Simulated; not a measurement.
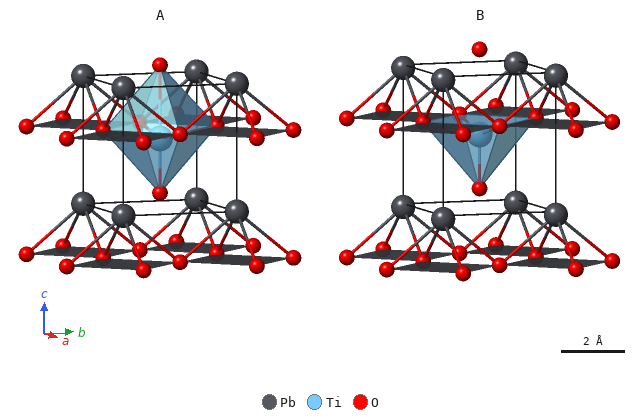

Two geometries of a crystal of TiPbO3 (set up in P4mm), drawn at one scale. One is the start of a relaxation, the other its converged end. The picture is a polyhedral view of the cell of the calculation, seen slightly off an axis.

All numbers below come from an electronic-structure code, DFT, PAW plane waves, r2SCAN. (plane-wave cutoff 500 eV; k-point mesh 5 × 5 × 4; occupations cold; smearing width 0.2424 eV; no spin polarisation; cell and atoms relaxed; at most 40 steps)

Question: Which geometry has the lower energy?

Answer: Structure B is the relaxed one. The largest moves relative to the cell, 0.10 Å, are those of Pb and O atoms. Largest moves by element: Pb 0.10 Å, O 0.10 Å, Ti 0.07 Å. Cell: a = b 3.863 → 3.841 Å (−0.6 %), c 4.129 → 4.491 Å (+8.8 %). Volume +7.5 %. Near-neighbour distances that change, for instance: O–Ti 2.369 → 2.750 Å, O–Ti 1.760 → 1.741 Å, O–Ti 1.959 → 1.976 Å, O–Pb 2.486 → 2.477 Å. Among the angles between lasting bonds that change: Ti–O–Ti 160.6° → 152.9°, O–Ti–O 160.6° → 152.9°, O–Ti–O 99.7° → 103.6°. The space group stays P4mm (No. 99). The energy falls by 10.6 meV per atom in 10 accepted moves (12 points after the start). Largest force component: 0.22 eV/Å at the start, 0.0049 eV/Å at the end. The pressure goes from 5.53 to 0.01 GPa. At 2 points the geometry stayed and the basis and grid were re-selected for the new cell (energy shift of 0.6 meV per atom at most each time). Cost: 54 s on 1 thread of Intel(R) Xeon(R) 6975P-C (Granite Rapids) (shared host), peak memory 0.59 GiB.
